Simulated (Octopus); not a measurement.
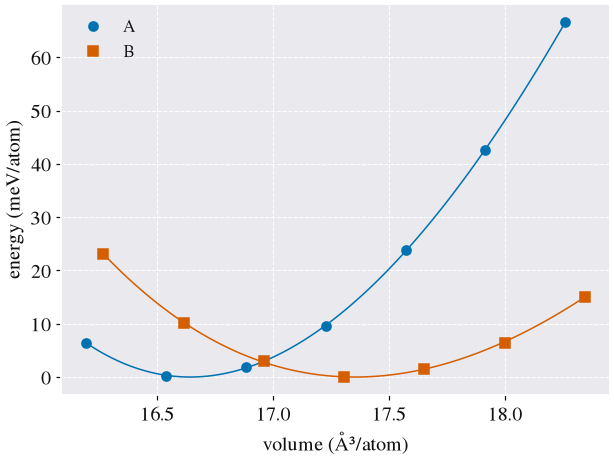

The figure compares two calculations of the energy against volume, each curve from its own zero. The first is for TiAu, space group Pm-3m (No. 221).

The cell holds 2 atoms.

Calculation (Octopus 16.4): DFT on a real-space grid with pseudopotentials, no spin polarisation; energies at scaled volumes of the given cell, shape and fractions fixed, counted from the fit's minimum, third-order Birch-Murnaghan fit. Level: PBEsol.

- k mesh: 8×8×8
- occupations: Fermi–Dirac
- smearing width: 0.05 eV
- potentials: pseudodojo_pbesol
- program settings: grid points 28,28,28

In the second, Ti is replaced by Mg on all its sites, which gives MgAu in the same structure.

### Which of A and B is the second calculation, and what did the change do?

B. The equilibrium volume rises from 16.64 to 17.35 Å³/atom (+4.3 %) and the bulk modulus falls from 161 to 95 GPa (−41 %).

For both, limits of the calculation: spin-orbit coupling left out, heavy elements.

V0 and the bulk modulus come from third-order Birch–Murnaghan fits.

Run times: 16 timed runs behind this (PBEsol equation of state; inputs of 2 atoms) took 3.5 to 29 min of wall time each (median 4.1 min), on one thread of Arm Neoverse V1 or Intel Xeon 6975P-C (Granite Rapids). The hosts were shared, so the times are rough.
